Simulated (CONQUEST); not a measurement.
AlPt: molecular dynamics (part 1 of 2)

- system: AlPt (Pmmm, 2 atoms in the cell)
- method: Kohn-Sham DFT of a periodic cell, PBE, PseudoDojo NC PBE, no spin polarisation (CONQUEST 1.3)

The structure derives from a Materials Project entry. It belongs to a series of runs on one base structure; here: edges of the box strained at random at fixed volume.

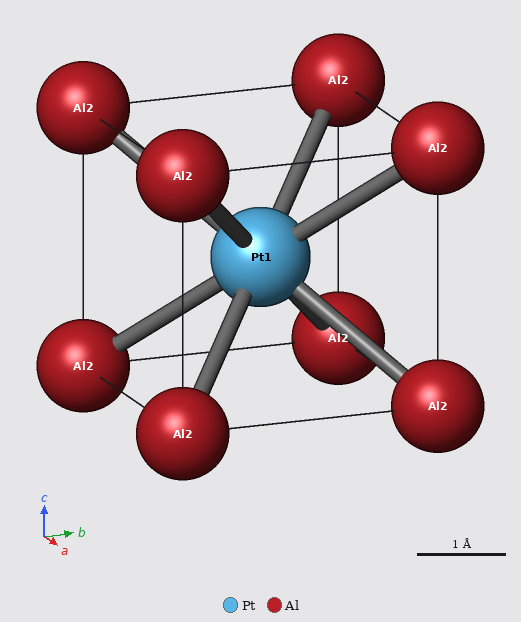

*The starting structure (ball-and-stick view of the cell of the calculation, seen slightly off an axis; atoms are numbered from 1 in the order of the input).*

## The input
```
IO.Title AlPt
IO.Coordinates coords.dat
IO.FractionalAtomicCoords T
IO.Iprint 2
IO.Iprint_init 1
General.NumberOfSpecies 2
General.PseudopotentialType hamann
General.DistanceUnits A
AtomMove.TypeOfRun md
Grid.GridCutoff 80
DM.SolutionMethod diagon
Diag.MPMesh T
Diag.GammaCentred T
Diag.MPMeshX 5
Diag.MPMeshY 5
Diag.MPMeshZ 5
Diag.kT 0.00367493
minE.SCTolerance 1e-5
SC.MaxIters 100
IO.AtomChargeOutput T
AtomMove.NumSteps 10
AtomMove.WriteExtXYZ T
AtomMove.OutputFreq 1
AtomMove.WriteXSF F
IO.Iprint_SC 1
IO.Iprint_DM 1
AtomMove.IonTemperature 300
AtomMove.Timestep 2
MD.Ensemble nvt
General.RNGSeed 407
MD.Thermostat nhc
MD.tauT 50
%block ChemicalSpeciesLabel
1 195.080 Pt
2 26.980 Al
%endblock
```

Launched with:
```bash
OMP_NUM_THREADS=1 Conquest
```

## The program's output
```
Simulation cell dimensions:     3.0771 A  x     3.1356 A  x     3.0625 A

      Atomic coordinates (A )
         Atom         X         Y         Z  Species
            1    2.9074    2.9627    2.8936        1
            2    0.0000    0.0000    0.0000        2

         Monkhorst-Pack mesh:   5 x   5 x   5 gamma-centred
        This calculation includes non-local pseudopotentials,
         with a maximum core radius of      8.23709393

    Job title: AlPt
    Job to be run: NVT MD run for    10 steps
      Initial ion temperature:   300.000K

    Ground state search:
      Support functions represented with PAO basis
      1:1 PAO to SF mapping
      Non-spin-polarised electrons
      Solving for the K matrix using diagonalisation
      Using Fermi-Dirac smearing

    Integration grid size:     24 x   24 x   24

    Integration grid spacing:  0.128 A  x 0.131 A  x 0.128 A

    Number of species:  2
    --------------------------------------------------------
    |   #  mass (au)  Charge (e)  SF Rad (A )  NSF  Label  |
    --------------------------------------------------------
    |   1    195.080      18.000        4.050   13  Pt     |
    |   2     26.980       3.000        4.573    9  Al     |
    --------------------------------------------------------
          SCF tolerance:                 0.00001000
          SCF iterations:               100

    The functional used will be GGA PBE96

    Minimum blocs/proc is      216. Maximum blocs/proc is      216
    set_atom_dens: In set_atomic_density, electrons :      21.000000000000

    Screened ion int: energy:    -102.011549724291 Ha

    md_run: starting MD run with     10 steps
    init_md: MD ensemble is nvt
    init_vel: initial kinetic energy is     300.000 K
    init_thermo: starting
    init_nhc: Parameters:
       Number of NHC thermostats n_nhc =          5
       NHC velocity drag factor t_drag =      1.00000000
       Multiple time step order  n_mts =          1
       Yoshida-Suzuki order      n_ys  =          1
      YS time steps:          2.00
      ion  NHC masses:    0.360968    0.060161    0.060161    0.060161    0.060161
    init_thermo: Thermostat type: nhc
    init_thermo: Extended system: T
    init_thermo:Target temperature        T_ext =     300.00
    init_thermo:Coupling time period      tau_T =      50.00
    init_baro:Barostat type:   none
    init_baro:Extended system: T
          Harris-Foulkes Energy            :      -132.962770874176783 Ha
          Free Energy (E-TS)               :      -132.964485367332401 Ha
          Harris-Foulkes Energy            :      -132.952100427478740 Ha
          Free Energy (E-TS)               :      -132.953168807577271 Ha
          Harris-Foulkes Energy            :      -132.947480885160388 Ha
          Free Energy (E-TS)               :      -132.948857196962933 Ha
          Harris-Foulkes Energy            :      -132.947169689327467 Ha
          Free Energy (E-TS)               :      -132.948506218476268 Ha
          Harris-Foulkes Energy            :      -132.947175293936198 Ha
          Free Energy (E-TS)               :      -132.948505188794030 Ha
          Harris-Foulkes Energy            :      -132.947171195669938 Ha
          Free Energy (E-TS)               :      -132.948504497402268 Ha
      PulayMixSC: Reached SCF tolerance of  0.13282E-05 after      6 iterations
      | Number of electrons      =        21.000033
      | GS Energy as E-(1/2)TS   =      -132.947837846536117 Ha
      | Free Energy as E-TS      =      -132.948504497402268 Ha
      |* Harris-Foulkes energy   =      -132.947171195669938 Ha
      |* DFT total energy        =      -132.947171192044834 Ha

      force: Maximum force :        0.00000000(Ha/A ) on atom         1 in z direction
      force: Force Residual:        0.00000000 Ha/A
      force: Total stress:         -6.52990097    -6.54127426    -6.12935659 GPa
      force: Average pressure:      6.40017728 GPa

      get_E_and_F: Change in energy during last step of electronic optimisation:  0.40983E-05

    MD step:      0 KE:         0.00285009 Ha IntEnergy:        -132.94717120 Ha TotalEnergy:        -132.94432111 Ha
    Ionic temperature       :    300.00000000 K
    write_md_data: starting

    md_run: iteration     1
    integrate_pt: first call
    update_pos_and_box: starting

    Screened ion int: energy:    -102.011354783710 Ha

          Harris-Foulkes Energy            :      -132.947156614296460 Ha
          Free Energy (E-TS)               :      -132.948490436084995 Ha
          Harris-Foulkes Energy            :      -132.947155567544598 Ha
          Free Energy (E-TS)               :      -132.948488521791802 Ha
          Harris-Foulkes Energy            :      -132.947154252159180 Ha
          Free Energy (E-TS)               :      -132.948487890389941 Ha
      PulayMixSC: Reached SCF tolerance of  0.42774E-05 after      3 iterations
      | Number of electrons      =        21.000028
      | GS Energy as E-(1/2)TS   =      -132.947821071274575 Ha
      | Free Energy as E-TS      =      -132.948487890389941 Ha
      |* Harris-Foulkes energy   =      -132.947154252159180 Ha
      |* DFT total energy        =      -132.947154220586015 Ha

      force: Maximum force :        0.00226895(Ha/A ) on atom         2 in z direction
      force: Force Residual:        0.00186636 Ha/A
      force: Total stress:         -6.37874115    -6.37475193    -5.99522821 GPa
      force: Average pressure:      6.24957376 GPa

      get_E_and_F: Change in energy during last step of electronic optimisation:  0.13154E-05
    integrate_pt: second call

    MD step:      1 KE:         0.00244252 Ha IntEnergy:        -132.94715425 Ha TotalEnergy:        -132.94471174 Ha
    Ionic temperature       :    257.09906680 K
    Maximum force:               0.00226895 Ha/A
    Force Residual:              0.00186636 Ha/A
    Energy change:               0.00001694 Ha
    Conserved quantity H'   :   -132.94312835 Ha
    Components of conserved quantity
    Kinetic energy          :      0.00244252 Ha
    Potential energy        :   -132.94715425 Ha
    Nose-Hoover energy      :      0.00230057 Ha

      Simulation cell dimensions:     3.0771 A  x     3.1356 A  x     3.0625 A

      Atomic coordinates (A )
         Atom         X         Y         Z  Species
            1    2.9068    2.9642    2.8906        1
            2    0.0043    5.9143    0.0214        2
    get_T_and_KE: KE:     0.002110 Ha
    get_T_and_KE: T:    222.082180 K
    get_P_and_stress:  P:     6.457110 GPa
    get_P_and_stress: PV:     0.000000 Ha
    write_md_data: starting

    md_run: iteration     2
    integrate_pt: first call
    update_pos_and_box: starting

    Screened ion int: energy:    -102.010875398693 Ha

          Harris-Foulkes Energy            :      -132.947109659580150 Ha
          Free Energy (E-TS)               :      -132.948441717726496 Ha
          Harris-Foulkes Energy            :      -132.947106771312349 Ha
          Free Energy (E-TS)               :      -132.948439860350447 Ha
          Harris-Foulkes Energy            :      -132.947107643797438 Ha
          Free Energy (E-TS)               :      -132.948439951875031 Ha
      PulayMixSC: Reached SCF tolerance of  0.42930E-05 after      3 iterations
      | Number of electrons      =        21.000026
      | GS Energy as E-(1/2)TS   =      -132.947773797836248 Ha
      | Free Energy as E-TS      =      -132.948439951875031 Ha
      |* Harris-Foulkes energy   =      -132.947107643797438 Ha
      |* DFT total energy        =      -132.947107608097724 Ha

      force: Maximum force :        0.00429420(Ha/A ) on atom         2 in z direction
      force: Force Residual:        0.00442864 Ha/A
      force: Total stress:         -6.66680643    -6.64452292    -6.29877482 GPa
      force: Average pressure:      6.53670139 GPa

      get_E_and_F: Change in energy during last step of electronic optimisation: -0.87249E-06
    integrate_pt: second call

    MD step:      2 KE:         0.00178800 Ha IntEnergy:        -132.94710764 Ha TotalEnergy:        -132.94531964 Ha
    Ionic temperature       :    188.20488662 K
    Maximum force:               0.00429420 Ha/A
    Force Residual:              0.00442864 Ha/A
    Energy change:               0.00004661 Ha
    Conserved quantity H'   :   -132.94301907 Ha
    Components of conserved quantity
    Kinetic energy          :      0.00178800 Ha
    Potential energy        :   -132.94710764 Ha
    Nose-Hoover energy      :      0.00279943 Ha

      Simulation cell dimensions:     3.0771 A  x     3.1356 A  x     3.0625 A

      Atomic coordinates (A )
         Atom         X         Y         Z  Species
            1    2.9063    2.9656    2.8881        1
            2    0.0080    5.9047    0.0398        2
    get_T_and_KE: KE:     0.001569 Ha
    get_T_and_KE: T:    165.137442 K
    get_P_and_stress:  P:     6.691022 GPa
    get_P_and_stress: PV:     0.000000 Ha
    write_md_data: starting

    md_run: iteration     3
    integrate_pt: first call
    update_pos_and_box: starting

    Screened ion int: energy:    -102.010226392745 Ha

          Harris-Foulkes Energy            :      -132.947042321571530 Ha
          Free Energy (E-TS)               :      -132.948375236862319 Ha
          Harris-Foulkes Energy            :      -132.947042711900338 Ha
          Free Energy (E-TS)               :      -132.948374244983256 Ha
          Harris-Foulkes Energy            :      -132.947041996003492 Ha
          Free Energy (E-TS)               :      -132.948374539850420 Ha
      PulayMixSC: Reached SCF tolerance of  0.48617E-05 after      3 iterations
      | Number of electrons      =        21.000023
      | GS Energy as E-(1/2)TS   =      -132.947708267926970 Ha
      | Free Energy as E-TS      =      -132.948374539850420 Ha
      |* Harris-Foulkes energy   =      -132.947041996003492 Ha
      |* DFT total energy        =      -132.947041945785003 Ha

      force: Maximum force :        0.00594909(Ha/A ) on atom         2 in z direction
      force: Force Residual:        0.00639190 Ha/A
      force: Total stress:         -6.50253365    -6.51612367    -6.11181515 GPa
      force: Average pressure:      6.37682416 GPa

      get_E_and_F: Change in energy during last step of electronic optimisation:  0.71590E-06
    integrate_pt: second call

    MD step:      3 KE:         0.00132993 Ha IntEnergy:        -132.94704200 Ha TotalEnergy:        -132.94571206 Ha
    Ionic temperature       :    139.98846923 K
    Maximum force:               0.00594909 Ha/A
    Force Residual:              0.00639190 Ha/A
    Energy change:               0.00006565 Ha
    Conserved quantity H'   :   -132.94291263 Ha
    Components of conserved quantity
    Kinetic energy          :      0.00132993 Ha
    Potential energy        :   -132.94704200 Ha
    Nose-Hoover energy      :      0.00312265 Ha

      Simulation cell dimensions:     3.0771 A  x     3.1356 A  x     3.0625 A

      Atomic coordinates (A )
         Atom         X         Y         Z  Species
            1    2.9059    2.9667    2.8859        1
            2    0.0112    5.8964    0.0558        2
    get_T_and_KE: KE:     0.001197 Ha
    get_T_and_KE: T:    126.003605 K
    get_P_and_stress:  P:     6.494575 GPa
    get_P_and_stress: PV:     0.000000 Ha
    write_md_data: starting

    md_run: iteration     4
    integrate_pt: first call
    update_pos_and_box: starting

    Screened ion int: energy:    -102.009475529696 Ha

          Harris-Foulkes Energy            :      -132.946970636070375 Ha
          Free Energy (E-TS)               :      -132.948300684194294 Ha
          Harris-Foulkes Energy            :      -132.946967817915578 Ha
          Free Energy (E-TS)               :      -132.948299595203963 Ha
          Harris-Foulkes Energy            :      -132.946968520555913 Ha
          Free Energy (E-TS)               :      -132.948299143310294 Ha
      PulayMixSC: Reached SCF tolerance of  0.51148E-05 after      3 iterations
      | Number of electrons      =        21.000023
      | GS Energy as E-(1/2)TS   =      -132.947633831933103 Ha
      | Free Energy as E-TS      =      -132.948299143310294 Ha
      |* Harris-Foulkes energy   =      -132.946968520555913 Ha
      |* DFT total energy        =      -132.946968464246282 Ha

      force: Maximum force :        0.00749160(Ha/A ) on atom         2 in z direction
      force: Force Residual:        0.00786631 Ha/A
      force: Total stress:         -6.85856548    -6.79119283    -6.41043181 GPa
      force: Average pressure:      6.68673004 GPa

      get_E_and_F: Change in energy during last step of electronic optimisation: -0.70264E-06
    integrate_pt: second call

    MD step:      4 KE:         0.00101864 Ha IntEnergy:        -132.94696852 Ha TotalEnergy:        -132.94594988 Ha
    Ionic temperature       :    107.22154685 K
    Maximum force:               0.00749160 Ha/A
    Force Residual:              0.00786631 Ha/A
    Energy change:               0.00007348 Ha
    Conserved quantity H'   :   -132.94282723 Ha
    Components of conserved quantity
    Kinetic energy          :      0.00101864 Ha
    Potential energy        :   -132.94696852 Ha
    Nose-Hoover energy      :      0.00332250 Ha

      Simulation cell dimensions:     3.0771 A  x     3.1356 A  x     3.0625 A

      Atomic coordinates (A )
         Atom         X         Y         Z  Species
            1    2.9055    2.9677    2.8839        1
            2    0.0140    5.8891    0.0698        2
    get_T_and_KE: KE:     0.000942 Ha
    get_T_and_KE: T:     99.132386 K
    get_P_and_stress:  P:     6.779369 GPa
    get_P_and_stress: PV:     0.000000 Ha
    write_md_data: starting

    md_run: iteration     5
    integrate_pt: first call
    update_pos_and_box: starting

    Screened ion int: energy:    -102.008662887946 Ha

          Harris-Foulkes Energy            :      -132.946888384759376 Ha
          Free Energy (E-TS)               :      -132.948219703589842 Ha
          Harris-Foulkes Energy            :      -132.946889419142934 Ha
          Free Energy (E-TS)               :      -132.948219113838007 Ha
          Harris-Foulkes Energy            :      -132.946888069019110 Ha
          Free Energy (E-TS)               :      -132.948218838815961 Ha
      PulayMixSC: Reached SCF tolerance of  0.47439E-05 after      3 iterations
      | Number of electrons      =        21.000023
      | GS Energy as E-(1/2)TS   =      -132.947553453917521 Ha
      | Free Energy as E-TS      =      -132.948218838815961 Ha
      |* Harris-Foulkes energy   =      -132.946888069019110 Ha
      |* DFT total energy        =      -132.946888021401605 Ha

      force: Maximum force :        0.00883878(Ha/A ) on atom         2 in z direction
      force: Force Residual:        0.00925425 Ha/A
      force: Total stress:         -6.64807519    -6.56383938    -6.15734801 GPa
      force: Average pressure:      6.45642086 GPa

      get_E_and_F: Change in energy during last step of electronic optimisation:  0.13501E-05
    integrate_pt: second call

    MD step:      5 KE:         0.00080199 Ha IntEnergy:        -132.94688807 Ha TotalEnergy:        -132.94608608 Ha
    Ionic temperature       :     84.41693865 K
    Maximum force:               0.00883878 Ha/A
    Force Residual:              0.00925425 Ha/A
    Energy change:               0.00008045 Ha
    Conserved quantity H'   :   -132.94276359 Ha
    Components of conserved quantity
    Kinetic energy          :      0.00080199 Ha
    Potential energy        :   -132.94688807 Ha
    Nose-Hoover energy      :      0.00344273 Ha

      Simulation cell dimensions:     3.0771 A  x     3.1356 A  x     3.0625 A

      Atomic coordinates (A )
         Atom         X         Y         Z  Species
            1    2.9051    2.9686    2.8822        1
            2    0.0166    5.8826    0.0824        2
    get_T_and_KE: KE:     0.000760 Ha
    get_T_and_KE: T:     79.978516 K
    get_P_and_stress:  P:     6.531161 GPa
    get_P_and_stress: PV:     0.000000 Ha
    write_md_data: starting

    md_run: iteration     6
    integrate_pt: first call
    update_pos_and_box: starting

    Screened ion int: energy:    -102.007814078919 Ha

          Harris-Foulkes Energy            :      -132.946806939451449 Ha
          Free Energy (E-TS)               :      -132.948135078042924 Ha
          Harris-Foulkes Energy            :      -132.946804365036826 Ha
          Free Energy (E-TS)               :      -132.948134291440482 Ha
      PulayMixSC: Reached SCF tolerance of  0.99417E-05 after      2 iterations
      | Number of electrons      =        21.000013
      | GS Energy as E-(1/2)TS   =      -132.947469328238668 Ha
      | Free Energy as E-TS      =      -132.948134291440482 Ha
      |* Harris-Foulkes energy   =      -132.946804365036826 Ha
      |* DFT total energy        =      -132.946804223289689 Ha

      force: Maximum force :        0.01085134(Ha/A ) on atom         2 in z direction
      force: Force Residual:        0.00997241 Ha/A
      force: Total stress:         -6.69798812    -6.58561366    -6.12323787 GPa
      force: Average pressure:      6.46894655 GPa

      get_E_and_F: Change in energy during last step of electronic optimisation:  0.25744E-05
    integrate_pt: second call
```
